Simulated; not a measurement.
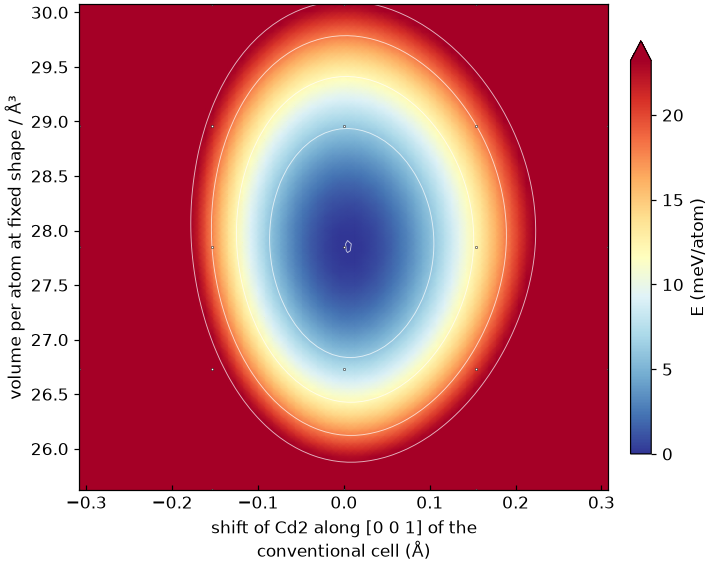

Cd₂SeS (P3m1, No. 156; 4 atoms in the cell). The energy is mapped over a free internal coordinate and the cell. Coordinates scanned: (1) shift of Cd2 along [0 0 1] of the conventional cell, Cartesian (0 0 1), its symmetry partners moved as symmetry demands (measured in the relaxed cell); (2) volume per atom at fixed shape. Nothing is relaxed (all other coordinates fixed). The scan uses a 5 × 5 grid. Points are written as (first, second). Energies are in meV/atom, from the lowest grid point. All numbers below come from an electronic-structure code, DFT PBE, scalar-relativistic, plane waves, PAW. Settings: cutoff 420 eV, k-mesh 9×9×4 in the order of the run's cell vectors, gaussian smearing 0.05 eV, no spin polarisation.

In the figure: a smooth colour map with a few white contour lines, dots at the grid points, one colour for all values above the top of the scale. Between grid points the surface is interpolated.

**Estimate the position of the minimum and the force constants in these coordinates.**

The interpolated minimum is at the first coordinate ≈ 0.000 Å, volume per atom at fixed shape ≈ 27.85 Å³. The curvatures there are about 5 eV/Å² and 0.043 eV/(Å³)², with a cross term of about 0 eV/(Å·Å³) (per cell of 4 atoms). Round the minimum the two coordinates are nearly uncoupled.

The run behind this (4 atoms in its input) took 13 min on one thread of Arm Neoverse N1. Launch command: `dft run input.yaml --threads 1 --pin off --max-ram 2048MiB --backend cpu --events-out ev --progress --plain --runs-dir out`. The host was shared, so the time is rough. The program was a development build.
